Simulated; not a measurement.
**Geometry relaxation, with input and output: ScAs**

ScAs (Fm-3m, 2 atoms in the cell), computed with DFT LDA, scalar-relativistic, plane waves, PAW, no spin polarisation.

The structure derives from an entry of the Crystallography Open Database. Figures and captions count atoms from 1; the log counts them from 0 in places.

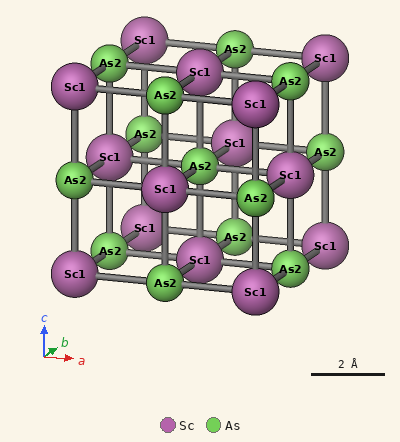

The starting structure (ball-and-stick view of the cell 4 times as large as that of the calculation, set on its symmetry axes, seen slightly off an axis; atoms are numbered from 1 in the order of the input). Near neighbours in the crystal (not all of them lie inside the picture): Sc has 6 As at 2.68 Å; As has 6 Sc at 2.68 Å.

Summary:

```json
{"quantity": "outcome", "value": "converged"}
{"quantity": "space group (tolerance 0.01 Å)", "value": "Fm-3m (225)"}
{"quantity": "electrons treated", "value": "26"}
{"quantity": "free energy", "value": "−6865.6296 eV"}
{"quantity": "Fermi energy", "value": "11.602 eV"}
{"quantity": "gap on the k-point mesh", "value": "none (metallic)"}
{"quantity": "pressure", "value": "0.00 GPa"}
{"quantity": "final volume", "value": "38.37 Å³"}
{"quantity": "largest force (length of the vector) at the end", "value": "under 0.001 eV/Å"}
{"quantity": "final cell", "value": "a = 3.786 Å, b = 3.786 Å, c = 3.786 Å, α = 60.00°, β = 60.00°, γ = 60.00°"}
{"quantity": "hardware", "value": "1 thread of Arm Neoverse V2, 24 GiB of memory available, shared host"}
{"quantity": "wall time", "value": "14 s"}
{"quantity": "peak memory", "value": "0.36 GiB"}
```

Notes:

Results are sensitive to the k-point mesh.

Input:
```yaml
crystal:
  lattice:
    - [0.0, 2.6772122364, 2.6772122364]
    - [2.6772122364, 0.0, 2.6772122364]
    - [2.6772122364, 2.6772122364, 0.0]
  atoms:
    - { symbol: Sc, position: [0.0, 0.0, 0.0] }
    - { symbol: As, position: [0.5, 0.5, 0.5] }
basis:
  ecutwfc: 420
kpoints:
  mp_grid: { grid: [14, 14, 14] }
hamiltonian:
  xc: lda
scf:
  occupations: { method: fermi_dirac, width: 0.15 }
output:
  forces: true
  stress: true
  eigenvalues: true
  write_density: true
  write_potential: true
  elf: true
  volumetric_format: npy
relax:
  adjacent_minimum: "off"
  f_tol: 0.001
  max_steps: 60
  cell: { stress_tol: 0.01 }
```

Launched with:
```bash
dft run input.yaml --threads 1 --pin off --max-ram 2560MiB --backend cpu --events-out ev --progress --plain --runs-dir out
```

Log:
```
band count auto-derived: 18 (N_el = 26.0; filled up to band 13; 17 by the electrons, moments and atoms)
Engine: dft, aarch64-unknown-linux-gnu
Pseudopotentials: kind: paw
Pseudopotential: Sc, paw, valence charge 11, recommended cutoff 420 eV (normal), Sc.paw
Pseudopotential: As, paw, valence charge 15, recommended cutoff 420 eV (normal), As.paw
Functional definition: SPW92
  exchange = slater_x
  correlation = pw_c
Crystal: 2 atoms, lattice volume = 38.378 Å³
Basis set: ecut = 420 eV, 749 PW (Γ)
Bands: 18, of which v1, the nominal top of the filled ones, is band 13 counted from 1 (12 counted from 0)
Symmetry: 48 space group operations
Space group: Fm-3m (ITA 225), of the structure as read, at distance tolerance 3.4e-5 Å
k-points: 104 of 2744
Non-local potential: Sc, projectors of the file, l = 0: 3, l = 1: 2, l = 2: 3, l = 3: 1
Non-local potential: As, projectors of the file, l = 0: 2, l = 1: 2, l = 2: 3, l = 3: 1
PAW form: soft (Blöchl's): semilocal exchange-correlation on the pseudo side does not see the compensation charge
PAW frozen core: Sc, regenerated for the run's functional, and the local potential with it (the file was generated under x = pbe(κ = 0.804, μ = 0.2195149727645171), c = pbe(β = 0.06672455060314922))
PAW frozen core: As, regenerated for the run's functional, and the local potential with it (the file was generated under x = pbe(κ = 0.804, μ = 0.2195149727645171), c = pbe(β = 0.06672455060314922))
PAW one-centre angular grid: Sc, 590 points (default); XC on 64 Gauss nodes
PAW one-centre angular grid: As, 590 points (default); XC on 64 Gauss nodes
Initial density: superposition of atomic densities (neutral atoms: chi_scale 0, normalization atom), corrected by the library's trained network
Initial wavefunctions: pseudopotential atomic-orbital guess
Functional: x = slater, c = lda
SCF iter   1: F=—  HF=-6865.631144 eV  |F-HF|=—  |Δ(HF+E_count)|=         —  Δρ=4.73e-3  dr2=4.43e-3  ethr=1.77e-3  ⟨swp⟩=4.9  Hψ=7710  notcnv=0
preconditioner: auto → Kerker (q_TF=auto, 2.557 Å⁻¹)  [metal: Δε(μ)=0.129 eV  Ē_g=7.492 eV  σ=0.150 eV  W_gap=0.20  n_scr=14 (ndim 8)  ℏωp=17.0 eV  f_vac=0.000  D(μ)=0.31/eV (n_scr^D=0)]
SCF iter   2: F=—  HF=-6865.629789 eV  |F-HF|=—  |Δ(HF+E_count)|=   1.35e-3  Δρ=2.55e-3  dr2=1.25e-3  ethr=1.70e-5  ⟨swp⟩=1.8  Hψ=3330  notcnv=0
SCF iter   3: F=—  HF=-6865.629605 eV  |F-HF|=—  |Δ(HF+E_count)|=   1.84e-4  Δρ=7.24e-4  dr2=1.68e-4  ethr=4.82e-6  ⟨swp⟩=2.0  Hψ=3030  notcnv=0
SCF iter   4: F=—  HF=-6865.629578 eV  |F-HF|=—  |Δ(HF+E_count)|=   2.65e-5  Δρ=1.52e-4  dr2=1.56e-5  ethr=6.47e-7  ⟨swp⟩=2.0  Hψ=3118  notcnv=0
SCF iter   5: F=—  HF=-6865.629557 eV  |F-HF|=—  |Δ(HF+E_count)|=   2.14e-5  Δρ=9.21e-5  dr2=1.82e-6  ethr=6.00e-8  ⟨swp⟩=2.0  Hψ=3123  notcnv=0
SCF iter   6: F=—  HF=-6865.629557 eV  |F-HF|=—  |Δ(HF+E_count)|=   2.80e-7  Δρ=2.15e-5  dr2=1.93e-7  ethr=7.00e-9  ⟨swp⟩=1.1  Hψ=1878  notcnv=0
SCF iter   7: F=-6865.629557 eV  HF=-6865.629557 eV  |F-HF|=8.40e-9  |Δ(HF+E_count)|=   1.96e-8  Δρ=4.57e-6  dr2=7.02e-9  ethr=3.85e-10  ⟨swp⟩=7.1  Hψ=10391  notcnv=0
SCF 1 converged in 7 iterations: F = -6865.629557 eV  dr2 = 7.02e-9
  greatest PAW one-centre occupation: 0.999 electrons in one spin orbital (limit 2), on the As atom at site 1 (counted from 0), in its partial waves of l = 2
relax step   1: F+E_penalty+E_count = -6865.62955719 eV  Δ(F+E_penalty+E_count) = +0.000e0 eV  max|allowed force component| = 1.118e-30 eV/Å  Δτ_max = 0.0000 Å  P = -0.032 GPa  Ω = 38.378 Å³  (7 SCF iters, dr2 threshold 1.00e-7 eV, accepted)
Crystal: 2 atoms, lattice volume = 38.359 Å³
Initial density: handed on by an earlier stage of this run
Initial wavefunctions: those handed on with the density
iter 1 solved again at ethr=2.49e-9 eV; its pass at ethr=3.10e-3 eV (dr2=6.46e-7 eV) is discarded
SCF iter   1: F=—  HF=-6865.629561 eV  |F-HF|=—  |Δ(HF+E_count)|=         —  Δρ=3.06e-5  dr2=5.72e-7  ethr=2.49e-9  ⟨swp⟩=2.3  Hψ=9241  notcnv=0
preconditioner: auto → Kerker (q_TF=auto, 2.557 Å⁻¹)  [metal: Δε(μ)=0.045 eV  Ē_g=7.476 eV  σ=0.150 eV  W_gap=0.08  n_scr=14 (ndim 8)  ℏωp=17.0 eV  f_vac=0.000  D(μ)=0.32/eV (n_scr^D=0)]
SCF iter   2: F=—  HF=-6865.629561 eV  |F-HF|=—  |Δ(HF+E_count)|=   1.23e-7  Δρ=1.21e-5  dr2=7.68e-8  ethr=2.20e-9  ⟨swp⟩=2.3  Hψ=2353  notcnv=0
SCF iter   3: F=—  HF=-6865.629561 eV  |F-HF|=—  |Δ(HF+E_count)|=   2.10e-8  Δρ=5.94e-6  dr2=1.28e-8  ethr=2.95e-10  ⟨swp⟩=2.4  Hψ=3009  notcnv=0
SCF iter   4: F=-6865.629561 eV  HF=-6865.629561 eV  |F-HF|=8.43e-10  |Δ(HF+E_count)|=   2.41e-9  Δρ=1.81e-6  dr2=1.51e-9  ethr=9.69e-12  ⟨swp⟩=6.0  Hψ=8169  notcnv=0
SCF 2 converged in 4 iterations: F = -6865.629561 eV  dr2 = 1.51e-9
relax step   2: F+E_penalty+E_count = -6865.62956063 eV  Δ(F+E_penalty+E_count) = -3.436e-6 eV  max|allowed force component| = 4.733e-30 eV/Å  Δτ_max = 0.0000 Å  P = +0.017 GPa  Ω = 38.359 Å³  energy of the carried Pulay correction = +2.548e-6 eV  (4 SCF iters, dr2 threshold 2.52e-9 eV, accepted)
Crystal: 2 atoms, lattice volume = 38.365 Å³
iter 1 solved again at ethr=2.47e-10 eV; its pass at ethr=3.10e-3 eV (dr2=6.42e-8 eV) is discarded
SCF iter   1: F=—  HF=-6865.629560 eV  |F-HF|=—  |Δ(HF+E_count)|=         —  Δρ=9.35e-6  dr2=5.71e-8  ethr=2.47e-10  ⟨swp⟩=2.2  Hψ=9570  notcnv=0
preconditioner: auto → Kerker (q_TF=auto, 2.557 Å⁻¹)  [metal: Δε(μ)=0.045 eV  Ē_g=7.475 eV  σ=0.150 eV  W_gap=0.08  n_scr=14 (ndim 8)  ℏωp=17.0 eV  f_vac=0.000  D(μ)=0.32/eV (n_scr^D=0)]
SCF iter   2: F=—  HF=-6865.629560 eV  |F-HF|=—  |Δ(HF+E_count)|=   1.25e-8  Δρ=3.11e-6  dr2=5.96e-9  ethr=2.19e-10  ⟨swp⟩=2.4  Hψ=2370  notcnv=0
SCF iter   3: F=-6865.629560 eV  HF=-6865.629560 eV  |F-HF|=5.52e-10  |Δ(HF+E_count)|=   2.18e-9  Δρ=1.39e-6  dr2=6.69e-10  ethr=2.64e-12  ⟨swp⟩=5.9  Hψ=7929  notcnv=0
SCF 3 converged in 3 iterations: F = -6865.629560 eV  dr2 = 6.69e-10
relax step   3: F+E_penalty+E_count = -6865.62956009 eV  Δ(F+E_penalty+E_count) = +5.402e-7 eV  max|allowed force component| = 2.104e-29 eV/Å  Δτ_max = 0.0000 Å  P = +0.000 GPa  Ω = 38.365 Å³  energy of the carried Pulay correction = +1.674e-6 eV  (3 SCF iters, dr2 threshold 6.88e-10 eV, accepted)
Initial wavefunctions: pseudopotential atomic-orbital guess (no wavefunctions were taken with the density)
iter 1 solved again at ethr=2.60e-8 eV; its pass at ethr=3.10e-3 eV (dr2=6.75e-6 eV) is discarded
SCF iter   1: F=—  HF=-6865.629560 eV  |F-HF|=—  |Δ(HF+E_count)|=         —  Δρ=1.41e-6  dr2=7.17e-10  ethr=2.60e-8  ⟨swp⟩=3.1  Hψ=12780  notcnv=0
SCF iter   2: F=—  HF=-6865.629559 eV  |F-HF|=—  |Δ(HF+E_count)|=   4.23e-7  Δρ=7.70e-7  dr2=1.59e-10  ethr=2.76e-12  ⟨swp⟩=2.2  Hψ=3270  notcnv=0
SCF iter   3: F=—  HF=-6865.629559 eV  |F-HF|=—  |Δ(HF+E_count)|=  8.19e-11  Δρ=4.14e-7  dr2=5.75e-11  ethr=6.10e-13 (applied; sched 1.00e-12)  ⟨swp⟩=2.0  Hψ=2392  notcnv=0
SCF iter   4: F=—  HF=-6865.629559 eV  |F-HF|=—  |Δ(HF+E_count)|=  2.09e-11  Δρ=7.76e-8  dr2=1.88e-12  ethr=2.21e-13 (applied; sched 1.00e-12)  ⟨swp⟩=3.0  Hψ=3102  notcnv=0
SCF iter   5: F=—  HF=-6865.629559 eV  |F-HF|=—  |Δ(HF+E_count)|=  9.09e-13  Δρ=2.75e-8  dr2=2.94e-13  ethr=1.00e-12  ⟨swp⟩=4.0  Hψ=6266  notcnv=0
SCF iter   6: F=-6865.629559 eV  HF=-6865.629559 eV  |F-HF|=1.82e-12  |Δ(HF+E_count)|=  2.73e-12  Δρ=1.43e-8  dr2=8.53e-14  ethr=1.00e-12  ⟨swp⟩=4.0  Hψ=6009  notcnv=0
SCF 4 converged in 6 iterations: F = -6865.629559 eV  dr2 = 8.53e-14
relax step   4: F+E_penalty+E_count = -6865.62955949 eV  Δ(F+E_penalty+E_count) = +5.985e-7 eV  max|allowed force component| = 7.889e-31 eV/Å  Δτ_max = 0.0000 Å  P = -0.000 GPa  Ω = 38.365 Å³  stress off target by 5.35e-5 GPa  SCF on the basis re-selected at this cell (its energy is not comparable with the rows above)  (6 SCF iters)
```

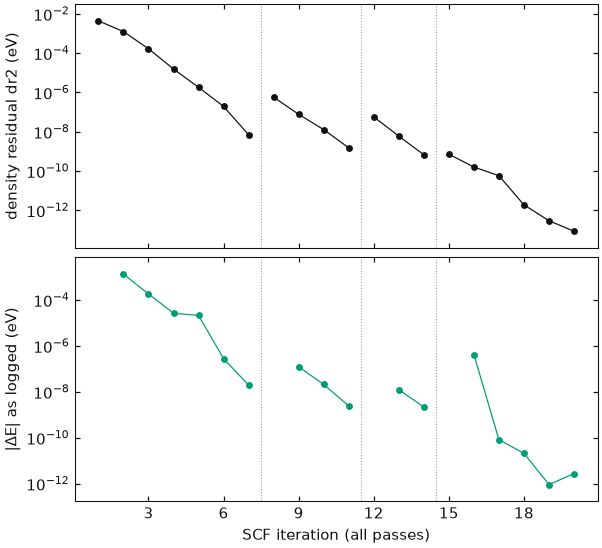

Convergence of the self-consistent field: density residual dr2 and size of the energy change against the SCF iteration. The dotted lines part the SCF passes of the relaxation: geometry steps, rejected trials and re-solves on a re-selected basis. The passes take 7, 4, 3 and 6 iterations.

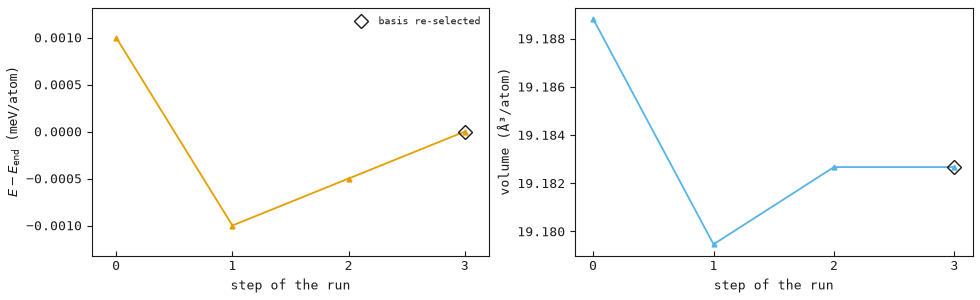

Progress of the relaxation, step by step (the first geometry is step 0 here and step 1 in the log). The atoms keep their places (all moves are under 0.005 Å). The cell doesn't change. The space group stays Fm-3m (No. 225). The energy falls by next to nothing (0.0 meV per atom) in 2 geometry steps. All forces vanish by symmetry, so only the cell relaxes. Pressure: −0.03 GPa at the start and 0.00 GPa at the end. A last SCF at the same geometry on a re-selected plane-wave basis shifts the energy by +0.0 meV per atom.

```
basis re-selected at this cell: Δ(F+E_penalty+E_count) = +5.985e-7 eV, ΔP = -0.000 GPa vs the last step (what re-selecting the basis moved, of the pressure what is left beyond the Pulay correction that the steps carried, after the strain that the cell walked since its last selection, with what the two solves' SCF thresholds leave and, on support functions, any second-order correction that the steps lacked; it is no measure of the basis error at this ecutwfc). This SCF's stress stands 5.35e-5 GPa from its target on what of the cell is left free (relax.cell.stress_tol is 1.00e-2 GPa) and its largest allowed force component is 7.89e-31 eV/Å (relax.f_tol is 1.00e-3 eV/Å): within both
SCF converged after 6 iterations
Free energy (F): -6865.629559 eV
Harris-Foulkes:  -6865.629559 eV  (|F-HF|=1.82e-12)
Internal energy: -6865.605238 eV  (E = F + TS)
E sigma→0 (E₀):  -6865.617399 eV
Entropy (-TS):   -0.024322 eV (-12.161 meV/atom)
Fermi energy:    11.601868 eV
--- Per-component energies (eV) ---
  E_band       = -344.776243
  E_kinetic    = 369.204011
  E_local      = -2351.312862  (includes V_loc(G=0)·N_el)
  E_nonlocal   = -580.084016
  E_hartree    = 1159.644173
  E_xc         = -185.038419
  E_vxc        = -211.989505  (∫ρ·V_xc dr)
  E_paw        = -2663.466066  (= ΣΔE_a)
  E_vpaw       = 110.117743  (= ΣTr[D̂ρ^β])
  E_aug_tail   = 0.000022  (compensation charges beyond the density's cutoff)
  E_ewald      = -2616.932233
  E_core_change = 2.380153  (= ΣΔE_core)
  E_smearing   = -0.024322  (= −TS)
  E_closure    = 0.000000  (closes the sum)
  Σ components = -6865.629559   (vs F -6865.629559, Δ=0.00e0)
--- Forces (eV/Å), atoms counted from 1 ---
  atom   1  Sc    -0.00000000     0.00000000     0.00000000
  atom   2  As    -0.00000000     0.00000000     0.00000000
  max |Σ_I F_I| component: 5.78e-30 eV/Å
--- Stress (GPa, compression-positive) ---
       -0.000053      -0.000000      -0.000000
       -0.000000      -0.000053      -0.000000
       -0.000000      -0.000000      -0.000053
  P = ⅓ Tr σ = -0.0001 GPa (-0.001 kbar)
--- Band table (eV; the first three rows and the last of 104) ---
  k-point 0: bands = ["-37.1833", "-23.1355", "-23.1355", "-23.1157", "-23.1157", "-23.1157", "-16.0768", "-16.0768", "-16.0768", "-0.2839", "12.6012", "12.6012", "12.6012", "12.7093", "12.7093", "12.7093", "13.1478", "13.1478"]
  k-point 1: bands = ["-37.1827", "-23.1356", "-23.1356", "-23.1156", "-23.1156", "-23.1156", "-16.0834", "-16.0770", "-16.0770", "-0.2168", "11.7786", "12.0237", "12.0237", "12.7497", "12.7497", "13.1445", "13.8176", "13.8176"]
  k-point 2: bands = ["-37.1812", "-23.1361", "-23.1361", "-23.1156", "-23.1153", "-23.1153", "-16.1019", "-16.0774", "-16.0774", "-0.0208", "10.6606", "11.3206", "11.3206", "12.9208", "12.9208", "13.3727", "14.7348", "14.7348"]
  k-point 103: bands = ["-37.1689", "-23.1367", "-23.1337", "-23.1150", "-23.1139", "-23.1118", "-16.1594", "-16.1450", "-16.1182", "1.5801", "8.3453", "8.7551", "9.1854", "13.6050", "14.2306", "14.6452", "14.7287", "15.2442"]
--- Relaxed structure (3 steps of the walk, 3 accepted, 1 SCFs on fresh bases) ---
  F+E_penalty+E_count = -6865.62955949 eV   max|allowed force component| = 7.889e-31 eV/Å   (the final SCF, on the basis selected at the relaxed cell)
  cell:  # Å, volume = 38.3654 Å³
    - [-8.407363854277723e-34, 2.6769261751089863, 2.6769261751089863]
    - [2.6769261751089863, -7.770461778313707e-34, 2.6769261751089863]
    - [2.6769261751089863, 2.6769261751089863, -1.656015338839001e-34]
  atoms:
    - { symbol: Sc, position: [-6.439752358337336e-38, 5.268888293240467e-38, 1.4635800813866324e-37] }
    - { symbol: As, position: [0.49999999999999994, 0.49999999999999994, 0.49999999999999994] }
```

Trajectory as extended XYZ (Å, eV, eV/Å), 4 frames, from step=1 to step=4:
```
2
Lattice="0.0000 2.6772 2.6772 2.6772 0.0000 2.6772 2.6772 2.6772 0.0000" Properties=species:S:1:pos:R:3:forces:R:3 step=1 energy=-6865.62956 pressure_GPa=-0.03
Sc    0.0000    0.0000    0.0000    0.0000   0.0000   0.0000
As    2.6772    2.6772    2.6772    0.0000   0.0000   0.0000
2
Lattice="0.0000 2.6768 2.6768 2.6768 0.0000 2.6768 2.6768 2.6768 0.0000" Properties=species:S:1:pos:R:3:forces:R:3 step=2 energy=-6865.62956 pressure_GPa=0.02
Sc    0.0000    0.0000    0.0000    0.0000   0.0000   0.0000
As    2.6768    2.6768    2.6768    0.0000   0.0000   0.0000
2
Lattice="0.0000 2.6769 2.6769 2.6769 0.0000 2.6769 2.6769 2.6769 0.0000" Properties=species:S:1:pos:R:3:forces:R:3 step=3 energy=-6865.62956 pressure_GPa=0.00
Sc    0.0000    0.0000    0.0000    0.0000   0.0000   0.0000
As    2.6769    2.6769    2.6769    0.0000   0.0000   0.0000
2
Lattice="0.0000 2.6769 2.6769 2.6769 0.0000 2.6769 2.6769 2.6769 0.0000" Properties=species:S:1:pos:R:3:forces:R:3 step=4 energy=-6865.62956 pressure_GPa=-0.00
Sc    0.0000    0.0000    0.0000    0.0000   0.0000   0.0000
As    2.6769    2.6769    2.6769    0.0000   0.0000   0.0000
```

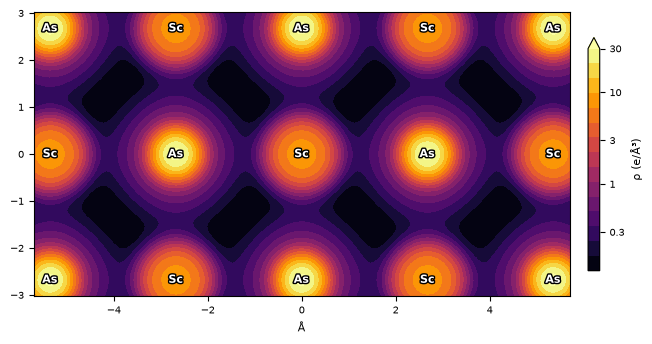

Valence electron density on the (100) plane of the conventional cell. The section cuts through Sc and As sites. Sc–As (2.68 Å): ρ is about 0.3 e/Å³ halfway. Away from the nuclei the density in this plane falls to 0.11 e/Å³ at its lowest. The fields are those of the smooth PAW valence density.

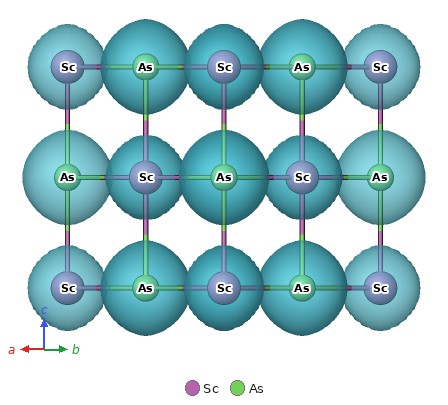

Isosurface of the valence electron density at 0.4 e/Å³ (cyan), seen along [110]. Sticks mark near contacts. The outline is the cell set on symmetry axes. At this value the density breaks into separate islands; it holds about 80 % of the electrons treated as valence (semicore included). It is pinched off along the Sc–As (2.68 Å) contacts. On the grid the lowest density along these lines, outside the cores, is 0.29 e/Å³ (Sc–As, 2.68 Å).
